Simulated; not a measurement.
Geometry relaxation of WSe₄ (part 1 of 2)

System: WSe₄ (slab, 5 atoms in the cell).
Method: DFT PBEsol, scalar-relativistic, plane waves, PAW, no spin polarisation.

The structure derives from a Materials Project entry. The input holds or restrains some coordinates. It belongs to a series of runs on one base structure; here: clean slab, lower half held. Figures and captions count atoms from 1; the log counts them from 0 in places.

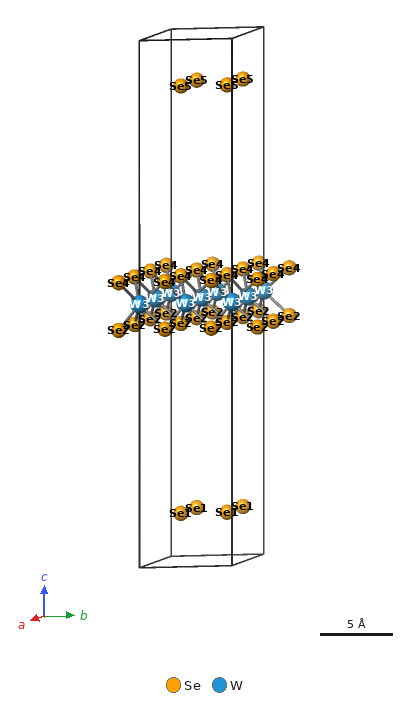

The starting structure (ball-and-stick view of the 2 × 2 repeat of the cell, with the vacuum cut short, seen slightly off an axis; bonded neighbours outside the cell are drawn too; atoms are numbered from 1 in the order of the input). An atom can appear more than once, as a periodic image.

**Input file**
```yaml
crystal:
  lattice:
    - [3.2702526784, 0.0, 0.0]
    - [-1.6351263392, 2.8321218963, 0.0]
    - [0.0, 0.0, 46.976886035]
  atoms:
    - { symbol: Se, position: [0.3333333333, 0.6666666667, 0.1809400477] }
    - { symbol: Se, position: [0.3333333333, 0.6666666667, 0.4643915509] }
    - { symbol: W, position: [0.0, 0.0, 0.5] }
    - { symbol: Se, position: [0.3333333333, 0.6666666667, 0.5356084491] }
    - { symbol: Se, position: [0.3333333333, 0.6666666667, 0.8190599523] }
basis:
  ecutwfc: 420
kpoints:
  mp_grid: { grid: [9, 9, 1] }
hamiltonian:
  xc: pbesol
scf:
  occupations: { method: gaussian, width: 0.05 }
output:
  forces: true
  eigenvalues: true
  write_density: true
  write_potential: true
  elf: true
  volumetric_format: npy
relax:
  adjacent_minimum: "off"
  f_tol: 0.03
  max_steps: 70
  constraints: [{ sites: [0, 1] }]
efield:
  axis: 3
  dipole_correction: true
  ramp_width: 0.04
```

Hardware: 2 threads of Arm Neoverse V2, 24 GiB of memory available, shared host.

Launch command:
```bash
dft run input.yaml --threads 2 --pin off --max-ram 5120MiB --backend cpu --events-out ev --progress --plain --runs-dir out
```

**Log**
```
Engine: dft, aarch64-unknown-linux-gnu
Pseudopotentials: kind: paw
Pseudopotential: Se, paw, valence charge 16, recommended cutoff 420 eV (normal), Se.paw
Pseudopotential: W, paw, valence charge 14, recommended cutoff 420 eV (normal), W.paw
Functional definition: PBEsol
  exchange = pbesol_x
  correlation = pbesol_c
Crystal: 5 atoms, lattice volume = 435.088 Å³
Basis set: ecut = 420 eV, 8665 PW (Γ), exchange–correlation on 48×48×640 points (8 copies of the dense FFT grid, shifted against one another)
Bands: 47, of which v1, the nominal top of the filled ones, is band 39 counted from 1 (38 counted from 0)
Symmetry: 6 space group operations
k-points: 12 of 81 (time reversal used)
Non-local potential: Se, projectors of the file, l = 0: 2, l = 1: 2, l = 2: 3, l = 3: 1
Non-local potential: W, projectors of the file, l = 0: 3, l = 1: 2, l = 2: 2, l = 3: 1
PAW form: soft (Blöchl's): semilocal exchange-correlation on the pseudo side does not see the compensation charge
PAW frozen core: Se, regenerated for the run's functional, and the local potential with it (the file was generated under x = pbe(κ = 0.804, μ = 0.2195149727645171), c = pbe(β = 0.06672455060314922))
PAW frozen core: W, regenerated for the run's functional, and the local potential with it (the file was generated under x = pbe(κ = 0.804, μ = 0.2195149727645171), c = pbe(β = 0.06672455060314922))
PAW one-centre angular grid: Se, 590 points (default); XC on 64 Gauss nodes
PAW one-centre angular grid: W, 590 points (default); XC on 64 Gauss nodes
Initial density: superposition of atomic densities (neutral atoms: chi_scale 0, normalization atom), corrected by the library's trained network
Initial wavefunctions: pseudopotential atomic-orbital guess
Functional: x = pbesol(κ = 0.804, μ = 0.12345679012345678), c = pbesol(β = 0.046)
SCF iter   1: F=—  HF=-31953.435826 eV  |F-HF|=—  |Δ(HF+E_count)|=         —  Δρ=2.09e-2  dr2=1.51e2  ethr=1.77e-3  p=-0.000 e·Å  D=-9.72e-14 V/Å  ΔV_dip=0.00 eV  dr2_dipole=1.07e-8  V_vac-E_F(+/−)=6.10/6.10 eV  ⟨swp⟩=8.6  Hψ=2120  notcnv=0  defer=7
efield: sawtooth ramp at fractional position 0.9800 (placed from the atoms, in the widest stretch of the axis that holds none; the zero of the levels goes with the place), width 0.0400; the density the first Hamiltonian is built on has a dipole p = -0.000 e·Å; the dipole correction subtracts the counter field D = -9.72e-14 V/Å, which shifts the + side's vacuum level by +0.00 eV against the − side's; the planar-averaged density in the ramp window peaks in size at 1.4e-5 e/Å³
preconditioner: auto → LDOS  [metal: Δε(μ)=0.014 eV  Ē_g=8.597 eV  σ=0.050 eV  W_gap=0.15  n_scr=30 (ndim 8)  ℏωp=9.8 eV  f_vac=0.688  D(μ)=6.49/eV (n_scr^D=24)  β→1.0]
SCF iter   2: F=—  HF=-36185.021112 eV  |F-HF|=—  |Δ(HF+E_count)|=    4.23e3  Δρ=8.87e-1  dr2=7.13e4  ethr=1.77e-3  p=0.048 e·Å  D=2.01e-2 V/Å  ΔV_dip=-0.94 eV  dr2_dipole=2.12e-2  V_vac-E_F(+/−)=160.91/161.86 eV  ⟨swp⟩=46.0  Hψ=25210  notcnv=138  defer=91  recentre
SCF iter   3: F=—  HF=-31952.662616 eV  |F-HF|=—  |Δ(HF+E_count)|=    4.23e3  Δρ=1.00e-2  dr2=1.49e0  ethr=1.77e-3  p=-0.002 e·Å  D=-7.86e-4 V/Å  ΔV_dip=0.04 eV  dr2_dipole=1.01e0  V_vac-E_F(+/−)=7.11/7.07 eV  ⟨swp⟩=13.7  Hψ=8404  notcnv=0  defer=19
SCF iter   4: F=—  HF=-31953.205507 eV  |F-HF|=—  |Δ(HF+E_count)|=   5.43e-1  Δρ=2.67e-2  dr2=1.58e2  ethr=1.77e-3  p=0.000 e·Å  D=1.59e-6 V/Å  ΔV_dip=-0.00 eV  dr2_dipole=9.99e-8  V_vac-E_F(+/−)=7.27/7.27 eV  ⟨swp⟩=3.3  Hψ=770  notcnv=0  defer=17  recentre
SCF iter   5: F=—  HF=-31952.418099 eV  |F-HF|=—  |Δ(HF+E_count)|=   7.87e-1  Δρ=4.73e-3  dr2=2.81e-1  ethr=1.77e-3  p=-0.000 e·Å  D=-1.42e-4 V/Å  ΔV_dip=0.01 eV  dr2_dipole=2.54e-1  V_vac-E_F(+/−)=6.79/6.78 eV  ⟨swp⟩=3.0  Hψ=742  notcnv=0  defer=18
SCF iter   6: F=—  HF=-31952.364403 eV  |F-HF|=—  |Δ(HF+E_count)|=   5.37e-2  Δρ=2.44e-3  dr2=8.29e-2  ethr=3.61e-4  p=0.001 e·Å  D=2.84e-4 V/Å  ΔV_dip=-0.01 eV  dr2_dipole=4.67e-2  V_vac-E_F(+/−)=6.60/6.61 eV  ⟨swp⟩=2.8  Hψ=1078  notcnv=0  defer=17
SCF iter   7: F=—  HF=-31952.387905 eV  |F-HF|=—  |Δ(HF+E_count)|=   2.35e-2  Δρ=3.20e-3  dr2=7.47e-2  ethr=1.06e-4  p=0.000 e·Å  D=1.18e-5 V/Å  ΔV_dip=-0.00 eV  dr2_dipole=3.87e-3  V_vac-E_F(+/−)=6.64/6.64 eV  ⟨swp⟩=3.4  Hψ=958  notcnv=0  defer=17
SCF iter   8: F=—  HF=-31952.392081 eV  |F-HF|=—  |Δ(HF+E_count)|=   4.18e-3  Δρ=3.00e-3  dr2=1.24e-1  ethr=9.58e-5  p=0.000 e·Å  D=4.92e-5 V/Å  ΔV_dip=-0.00 eV  dr2_dipole=3.97e-3  V_vac-E_F(+/−)=6.63/6.64 eV  ⟨swp⟩=3.8  Hψ=799  notcnv=0  defer=18
SCF iter   9: F=—  HF=-31952.567476 eV  |F-HF|=—  |Δ(HF+E_count)|=   1.75e-1  Δρ=1.10e-2  dr2=3.12e1  ethr=9.58e-5  p=0.000 e·Å  D=7.43e-5 V/Å  ΔV_dip=-0.00 eV  dr2_dipole=3.93e-4  V_vac-E_F(+/−)=6.73/6.73 eV  ⟨swp⟩=2.6  Hψ=699  notcnv=0  defer=16  recentre
SCF iter  10: F=—  HF=-31952.374516 eV  |F-HF|=—  |Δ(HF+E_count)|=   1.93e-1  Δρ=1.56e-3  dr2=7.08e-2  ethr=9.58e-5  p=0.000 e·Å  D=8.57e-5 V/Å  ΔV_dip=-0.00 eV  dr2_dipole=1.71e-2  V_vac-E_F(+/−)=6.55/6.55 eV  ⟨swp⟩=2.8  Hψ=615  notcnv=0  defer=15
SCF iter  11: F=—  HF=-31952.368481 eV  |F-HF|=—  |Δ(HF+E_count)|=   6.03e-3  Δρ=6.44e-4  dr2=3.87e-2  ethr=9.08e-5  p=0.000 e·Å  D=2.30e-5 V/Å  ΔV_dip=-0.00 eV  dr2_dipole=8.07e-4  V_vac-E_F(+/−)=6.48/6.48 eV  ⟨swp⟩=2.4  Hψ=691  notcnv=0  defer=17
SCF iter  12: F=—  HF=-31952.367552 eV  |F-HF|=—  |Δ(HF+E_count)|=   9.29e-4  Δρ=4.60e-4  dr2=3.88e-2  ethr=4.96e-5  p=-0.000 e·Å  D=-5.93e-5 V/Å  ΔV_dip=0.00 eV  dr2_dipole=6.38e-3  V_vac-E_F(+/−)=6.48/6.48 eV  ⟨swp⟩=1.5  Hψ=553  notcnv=0  defer=19
SCF iter  13: F=—  HF=-31952.369033 eV  |F-HF|=—  |Δ(HF+E_count)|=   1.48e-3  Δρ=4.53e-4  dr2=3.67e-2  ethr=4.96e-5  p=-0.000 e·Å  D=-1.47e-5 V/Å  ΔV_dip=0.00 eV  dr2_dipole=2.28e-5  V_vac-E_F(+/−)=6.48/6.48 eV  ⟨swp⟩=1.5  Hψ=553  notcnv=0  defer=18
SCF iter  14: F=—  HF=-31952.368079 eV  |F-HF|=—  |Δ(HF+E_count)|=   9.54e-4  Δρ=3.92e-4  dr2=3.54e-2  ethr=4.71e-5  p=-0.000 e·Å  D=-1.32e-5 V/Å  ΔV_dip=0.00 eV  dr2_dipole=6.86e-5  V_vac-E_F(+/−)=6.48/6.48 eV  ⟨swp⟩=1.1  Hψ=548  notcnv=0  defer=17
SCF iter  15: F=—  HF=-31952.366992 eV  |F-HF|=—  |Δ(HF+E_count)|=   1.09e-3  Δρ=3.59e-4  dr2=3.41e-2  ethr=4.53e-5  p=-0.000 e·Å  D=-4.48e-6 V/Å  ΔV_dip=0.00 eV  dr2_dipole=3.06e-5  V_vac-E_F(+/−)=6.48/6.48 eV  ⟨swp⟩=1.1  Hψ=548  notcnv=0  defer=17
SCF iter  16: F=—  HF=-31952.366295 eV  |F-HF|=—  |Δ(HF+E_count)|=   6.97e-4  Δρ=3.49e-4  dr2=3.32e-2  ethr=4.37e-5  p=-0.000 e·Å  D=-4.20e-6 V/Å  ΔV_dip=0.00 eV  dr2_dipole=1.80e-5  V_vac-E_F(+/−)=6.48/6.48 eV  ⟨swp⟩=1.2  Hψ=569  notcnv=0  defer=17
SCF iter  17: F=—  HF=-31952.365146 eV  |F-HF|=—  |Δ(HF+E_count)|=   1.15e-3  Δρ=3.35e-4  dr2=3.04e-2  ethr=4.26e-5  p=-0.000 e·Å  D=-1.82e-6 V/Å  ΔV_dip=0.00 eV  dr2_dipole=1.58e-4  V_vac-E_F(+/−)=6.48/6.48 eV  ⟨swp⟩=1.2  Hψ=625  notcnv=0  defer=17
SCF iter  18: F=—  HF=-31952.361462 eV  |F-HF|=—  |Δ(HF+E_count)|=   3.68e-3  Δρ=3.58e-4  dr2=2.53e-2  ethr=3.89e-5  p=-0.000 e·Å  D=-3.11e-5 V/Å  ΔV_dip=0.00 eV  dr2_dipole=3.06e-6  V_vac-E_F(+/−)=6.48/6.48 eV  ⟨swp⟩=1.1  Hψ=566  notcnv=0  defer=17
SCF iter  19: F=—  HF=-31952.356106 eV  |F-HF|=—  |Δ(HF+E_count)|=   5.36e-3  Δρ=3.98e-4  dr2=1.91e-2  ethr=3.24e-5  p=-0.000 e·Å  D=-5.94e-5 V/Å  ΔV_dip=0.00 eV  dr2_dipole=3.03e-5  V_vac-E_F(+/−)=6.48/6.48 eV  ⟨swp⟩=1.7  Hψ=631  notcnv=0  defer=17
SCF iter  20: F=—  HF=-31952.349054 eV  |F-HF|=—  |Δ(HF+E_count)|=   7.05e-3  Δρ=4.39e-4  dr2=1.03e-2  ethr=2.44e-5  p=-0.000 e·Å  D=-9.00e-5 V/Å  ΔV_dip=0.00 eV  dr2_dipole=1.55e-4  V_vac-E_F(+/−)=6.48/6.48 eV  ⟨swp⟩=2.5  Hψ=629  notcnv=0  defer=18
SCF iter  21: F=—  HF=-31952.617550 eV  |F-HF|=—  |Δ(HF+E_count)|=   2.68e-1  Δρ=1.25e-2  dr2=4.85e1  ethr=1.31e-5  p=-0.000 e·Å  D=-5.60e-5 V/Å  ΔV_dip=0.00 eV  dr2_dipole=7.48e-5  V_vac-E_F(+/−)=6.33/6.33 eV  ⟨swp⟩=3.2  Hψ=735  notcnv=0  defer=19  recentre
SCF iter  22: F=—  HF=-31952.367170 eV  |F-HF|=—  |Δ(HF+E_count)|=   2.50e-1  Δρ=3.60e-4  dr2=3.48e-2  ethr=1.31e-5  p=0.000 e·Å  D=2.91e-6 V/Å  ΔV_dip=-0.00 eV  dr2_dipole=8.11e-6  V_vac-E_F(+/−)=6.48/6.48 eV  ⟨swp⟩=3.2  Hψ=895  notcnv=0  defer=19
SCF iter  23: F=—  HF=-31952.365303 eV  |F-HF|=—  |Δ(HF+E_count)|=   1.87e-3  Δρ=3.31e-4  dr2=3.25e-2  ethr=1.31e-5  p=0.000 e·Å  D=8.30e-6 V/Å  ΔV_dip=-0.00 eV  dr2_dipole=5.49e-6  V_vac-E_F(+/−)=6.48/6.48 eV  ⟨swp⟩=1.4  Hψ=673  notcnv=0  defer=18
SCF iter  24: F=—  HF=-31952.364262 eV  |F-HF|=—  |Δ(HF+E_count)|=   1.04e-3  Δρ=3.16e-4  dr2=3.10e-2  ethr=1.31e-5  p=0.000 e·Å  D=4.77e-6 V/Å  ΔV_dip=-0.00 eV  dr2_dipole=9.60e-8  V_vac-E_F(+/−)=6.48/6.48 eV  ⟨swp⟩=1.0  Hψ=546  notcnv=0  defer=18
SCF iter  25: F=—  HF=-31952.363101 eV  |F-HF|=—  |Δ(HF+E_count)|=   1.16e-3  Δρ=3.04e-4  dr2=2.95e-2  ethr=1.31e-5  p=0.000 e·Å  D=2.58e-6 V/Å  ΔV_dip=-0.00 eV  dr2_dipole=5.16e-7  V_vac-E_F(+/−)=6.48/6.48 eV  ⟨swp⟩=1.0  Hψ=546  notcnv=0  defer=18
SCF iter  26: F=—  HF=-31952.362186 eV  |F-HF|=—  |Δ(HF+E_count)|=   9.15e-4  Δρ=2.98e-4  dr2=2.84e-2  ethr=1.31e-5  p=0.000 e·Å  D=6.74e-7 V/Å  ΔV_dip=-0.00 eV  dr2_dipole=4.12e-6  V_vac-E_F(+/−)=6.48/6.48 eV  ⟨swp⟩=1.0  Hψ=546  notcnv=0  defer=18
SCF iter  27: F=—  HF=-31952.361981 eV  |F-HF|=—  |Δ(HF+E_count)|=   2.05e-4  Δρ=2.95e-4  dr2=2.82e-2  ethr=1.31e-5  p=0.000 e·Å  D=1.20e-6 V/Å  ΔV_dip=-0.00 eV  dr2_dipole=4.78e-6  V_vac-E_F(+/−)=6.48/6.48 eV  ⟨swp⟩=1.0  Hψ=546  notcnv=0  defer=18
SCF iter  28: F=—  HF=-31952.363568 eV  |F-HF|=—  |Δ(HF+E_count)|=   1.59e-3  Δρ=3.10e-4  dr2=3.02e-2  ethr=1.31e-5  p=0.000 e·Å  D=1.59e-6 V/Å  ΔV_dip=-0.00 eV  dr2_dipole=8.64e-7  V_vac-E_F(+/−)=6.48/6.48 eV  ⟨swp⟩=1.2  Hψ=548  notcnv=0  defer=18
SCF iter  29: F=—  HF=-31952.362907 eV  |F-HF|=—  |Δ(HF+E_count)|=   6.61e-4  Δρ=3.04e-4  dr2=2.89e-2  ethr=1.31e-5  p=0.000 e·Å  D=6.34e-7 V/Å  ΔV_dip=-0.00 eV  dr2_dipole=1.16e-8  V_vac-E_F(+/−)=6.48/6.48 eV  ⟨swp⟩=1.2  Hψ=653  notcnv=0  defer=18
SCF iter  30: F=—  HF=-31952.361655 eV  |F-HF|=—  |Δ(HF+E_count)|=   1.25e-3  Δρ=2.92e-4  dr2=2.68e-2  ethr=1.31e-5  p=0.000 e·Å  D=2.91e-6 V/Å  ΔV_dip=-0.00 eV  dr2_dipole=2.67e-6  V_vac-E_F(+/−)=6.48/6.48 eV  ⟨swp⟩=1.0  Hψ=546  notcnv=0  defer=18
SCF iter  31: F=—  HF=-31952.355776 eV  |F-HF|=—  |Δ(HF+E_count)|=   5.88e-3  Δρ=3.16e-4  dr2=1.95e-2  ethr=1.31e-5  p=0.000 e·Å  D=1.48e-6 V/Å  ΔV_dip=-0.00 eV  dr2_dipole=2.69e-5  V_vac-E_F(+/−)=6.48/6.48 eV  ⟨swp⟩=1.5  Hψ=566  notcnv=0  defer=19
SCF iter  32: F=—  HF=-31952.348251 eV  |F-HF|=—  |Δ(HF+E_count)|=   7.53e-3  Δρ=4.44e-4  dr2=1.15e-2  ethr=1.31e-5  p=-0.000 e·Å  D=-3.43e-5 V/Å  ΔV_dip=0.00 eV  dr2_dipole=7.07e-4  V_vac-E_F(+/−)=6.48/6.48 eV  ⟨swp⟩=2.4  Hψ=715  notcnv=0  defer=19
SCF iter  33: F=—  HF=-31952.351766 eV  |F-HF|=—  |Δ(HF+E_count)|=   3.51e-3  Δρ=2.56e-4  dr2=1.55e-2  ethr=1.31e-5  p=-0.000 e·Å  D=-2.16e-5 V/Å  ΔV_dip=0.00 eV  dr2_dipole=2.88e-4  V_vac-E_F(+/−)=6.48/6.48 eV  ⟨swp⟩=1.9  Hψ=588  notcnv=0  defer=18
SCF iter  34: F=—  HF=-31952.357241 eV  |F-HF|=—  |Δ(HF+E_count)|=   5.48e-3  Δρ=3.01e-4  dr2=2.30e-2  ethr=1.31e-5  p=-0.000 e·Å  D=-8.92e-6 V/Å  ΔV_dip=0.00 eV  dr2_dipole=1.34e-4  V_vac-E_F(+/−)=6.48/6.48 eV  ⟨swp⟩=1.8  Hψ=654  notcnv=0  defer=19
SCF iter  35: F=—  HF=-31952.366538 eV  |F-HF|=—  |Δ(HF+E_count)|=   9.30e-3  Δρ=3.92e-4  dr2=3.50e-2  ethr=1.31e-5  p=-0.000 e·Å  D=-8.63e-7 V/Å  ΔV_dip=0.00 eV  dr2_dipole=8.14e-5  V_vac-E_F(+/−)=6.48/6.48 eV  ⟨swp⟩=1.8  Hψ=603  notcnv=0  defer=18
SCF iter  36: F=—  HF=-31952.356319 eV  |F-HF|=—  |Δ(HF+E_count)|=   1.02e-2  Δρ=3.15e-4  dr2=2.22e-2  ethr=1.31e-5  p=-0.000 e·Å  D=-7.51e-6 V/Å  ΔV_dip=0.00 eV  dr2_dipole=1.05e-4  V_vac-E_F(+/−)=6.48/6.48 eV  ⟨swp⟩=2.2  Hψ=684  notcnv=0  defer=17
SCF iter  37: F=—  HF=-31952.353761 eV  |F-HF|=—  |Δ(HF+E_count)|=   2.56e-3  Δρ=3.01e-4  dr2=1.90e-2  ethr=1.31e-5  p=-0.000 e·Å  D=-5.87e-6 V/Å  ΔV_dip=0.00 eV  dr2_dipole=1.83e-7  V_vac-E_F(+/−)=6.48/6.48 eV  ⟨swp⟩=1.4  Hψ=571  notcnv=0  defer=18
SCF iter  38: F=—  HF=-31952.350535 eV  |F-HF|=—  |Δ(HF+E_count)|=   3.23e-3  Δρ=2.28e-4  dr2=1.42e-2  ethr=1.28e-6  p=-0.000 e·Å  D=-6.18e-6 V/Å  ΔV_dip=0.00 eV  dr2_dipole=3.87e-5  V_vac-E_F(+/−)=6.47/6.47 eV  ⟨swp⟩=22.2  Hψ=3773  notcnv=0
Mixer restart at iter 38: flushing history
iteration 38: the SCF's residuals had fallen too slowly under its mixing. It goes on by minimising its free energy, and can end on another state than longer mixing would; under `scf.algorithm: density_mixing` no SCF does so, but by `scf.convergence.dm_fallback`
SCF iter  39: F=—  HF=-31952.348177 eV  |F-HF|=—  |Δ(HF+E_count)|=   2.36e-3  Δρ=6.78e-4  dr2=1.11e-1  ethr=1.28e-6  p=0.001 e·Å  D=2.83e-4 V/Å  ΔV_dip=-0.01 eV  dr2_dipole=2.10e-1  V_vac-E_F(+/−)=6.46/6.48 eV  ⟨swp⟩=7.4  Hψ=3375  notcnv=0
SCF iter  40: F=—  HF=-31952.347915 eV  |F-HF|=—  |Δ(HF+E_count)|=   2.62e-4  Δρ=8.79e-5  dr2=1.73e-3  ethr=1.28e-6  p=0.000 e·Å  D=7.57e-6 V/Å  ΔV_dip=-0.00 eV  dr2_dipole=1.02e-4  V_vac-E_F(+/−)=6.47/6.47 eV  ⟨swp⟩=4.5  Hψ=2248  notcnv=0
SCF iter  41: F=—  HF=-31952.347886 eV  |F-HF|=—  |Δ(HF+E_count)|=   2.91e-5  Δρ=2.36e-5  dr2=2.14e-5  ethr=2.88e-8  p=-0.000 e·Å  D=-4.61e-6 V/Å  ΔV_dip=0.00 eV  dr2_dipole=5.78e-7  V_vac-E_F(+/−)=6.48/6.47 eV  ⟨swp⟩=14.7  Hψ=4651  notcnv=0
SCF iter  42: F=—  HF=-31952.347884 eV  |F-HF|=—  |Δ(HF+E_count)|=   1.81e-6  Δρ=1.02e-5  dr2=2.09e-5  ethr=2.74e-8  p=-0.000 e·Å  D=-1.50e-6 V/Å  ΔV_dip=0.00 eV  dr2_dipole=3.78e-5  V_vac-E_F(+/−)=6.47/6.47 eV  ⟨swp⟩=11.8  Hψ=4049  notcnv=0
SCF iter  43: F=—  HF=-31952.347884 eV  |F-HF|=—  |Δ(HF+E_count)|=   1.24e-7  Δρ=6.83e-6  dr2=1.19e-5  ethr=2.68e-8  p=0.000 e·Å  D=2.74e-6 V/Å  ΔV_dip=-0.00 eV  dr2_dipole=2.26e-5  V_vac-E_F(+/−)=6.47/6.47 eV  ⟨swp⟩=9.5  Hψ=3680  notcnv=0
```
